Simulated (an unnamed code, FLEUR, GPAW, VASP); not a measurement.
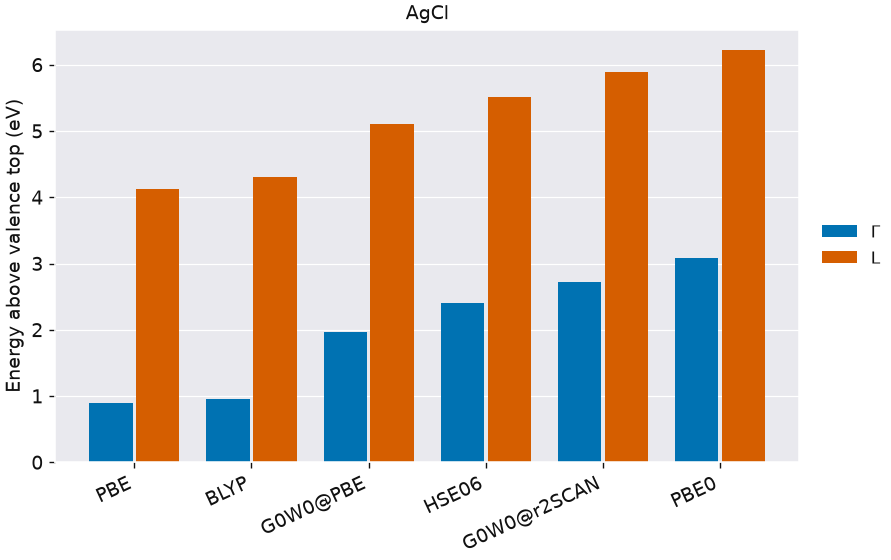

Lowest conduction level at each named k point, counted from the valence-band top at L, by several methods on one cell of rocksalt AgCl, space group Fm-3m, 2 atoms in the primitive cell; cubic a = 5.470 Å. All runs are without spin-orbit coupling and carry no moments. The cell is at 4 GPa in PBE.

How do the methods rank at Γ?

From low to high: PBE 0.90, BLYP 0.96, G0W0@PBE 1.97, HSE06 2.40, G0W0@r2SCAN 2.72, PBE0 3.09 eV. Too close to rank are PBE against BLYP (different programs, potentials and cutoffs).

Do the methods agree on which of these conduction levels is lowest?

Yes: all put it at Γ.

```
     method  program  Γ (eV)  L (eV)
        PBE  unnamed    0.90    4.12
       BLYP    FLEUR    0.96    4.31
   G0W0@PBE     GPAW    1.97    5.10
      HSE06  unnamed    2.40    5.51
G0W0@r2SCAN     VASP    2.72    5.89
       PBE0  unnamed    3.09    6.22
```

Settings. PBE: unnamed-code PAW, 8×8×8 k mesh, 420 eV cutoff, Fermi-Dirac smearing of 0.05 eV (unnamed code). BLYP: all-electron, 8×8×8 k mesh, Fermi-Dirac smearing of 0.05 eV (FLEUR MaX-R8.1 (later development tree)). G0W0@PBE: PBE, GPAW PAW data sets (gpaw-data 1.2.1), 4×4×4 k mesh, 450 eV cutoff, Fermi-Dirac smearing of 0.001 eV (GPAW 26.7.0), G0W0 with response cutoff 200 eV, frequency model plasmon pole and response bands 262, extrapolated in the response cutoff. HSE06: unnamed-code PAW, 6×6×6 k mesh, 420 eV cutoff, Fermi-Dirac smearing of 0.05 eV (unnamed code). G0W0@r2SCAN: r2SCAN, VASP PAW PBE potentials, release 64 (Ag_GW, Cl_GW), 4×4×4 k mesh, 450 eV cutoff, Gaussian smearing of 0.01 eV (VASP 6.6.1), G0W0 with cutoff of the response function 200 eV, frequency points 64, empty bands 262 and GW iterations 1. PBE0: unnamed-code PAW, 6×6×6 k mesh, 420 eV cutoff, Fermi-Dirac smearing of 0.05 eV (unnamed code).

These are six of the 18 methods that were run on this cell. The runs come from different programs and meshes, which adds differences of its own. HSE06, G0W0@r2SCAN and PBE0: the PAW data sets were made with another functional. LDA, GGA and most meta-GGA functionals understate gaps. G0W0@PBE and G0W0@r2SCAN: the k mesh is coarse, so the values aren't converged. HSE06 and PBE0: the k mesh is thin for exact exchange. G0W0@PBE: the quasiparticle gap is taken among the few k points that were corrected. G0W0@PBE: the long-wavelength limit can be off by several per cent where d states take part. G0W0@r2SCAN: bands, screening cutoff and mesh are small and nothing is extrapolated, so the quasiparticle values aren't converged. The GW runs differ in bands or cutoffs. The GW values that aren't extrapolated fall short of the basis limit.

Wall times with 2 atoms in the input: PBE single point in the unnamed code, 2.1 s on one thread; PBE0 band structure in the unnamed code, 48 s on one NVIDIA H100 GPU, with 2 threads; HSE06 band structure in the unnamed code, 54 s on one NVIDIA H100 GPU, with 2 threads. They ran on 1 to 2 threads, plus one NVIDIA H100 GPU for 2 of the runs. The times give a sense of scale, and aren't a controlled comparison. The hosts were shared, and the unnamed code was a development build.
